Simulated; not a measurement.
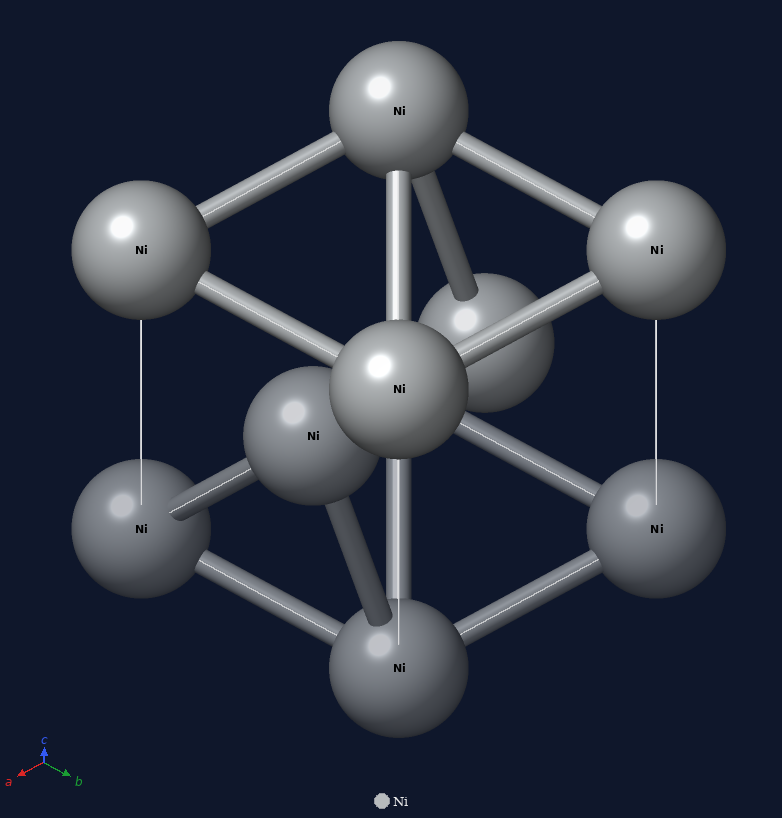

A ball-and-stick picture of a crystal structure, seen along [111]. One conventional unit cell is outlined, and atoms on its boundary appear in each equivalent place.

The box has a = 2.31 Å, b = 2.31 Å, c = 6.21 Å, α = 90.00°, β = 90.00°, γ = 120.00°.

Bonds shown: Ni–Ni up to 2.59 Å (cut-off distances).

The composition is Ni.

**Identify the Bravais lattice.**

Rhombohedral (trigonal R) lattice; the crystal system is trigonal.

**Does the bonding give isolated units, chains, sheets or a framework?**

The bonds build a three-dimensional framework.

It goes back to a structure based on an entry of the Materials Project. The cell was then strained or its atoms displaced on purpose. A calculation with the program used it as input.

At this level of theory the cell isn't at rest (compressed, at 26 GPa), so its distances can differ from those at equilibrium, the more so the softer the solid.

Timing: the PBEsol single point behind this (3 atoms in its input) took 21 s of wall time on 4 threads of Intel Xeon at 2.7 GHz, with a peak memory of 0.87 GiB. The host was shared with other jobs. The program was a development build.
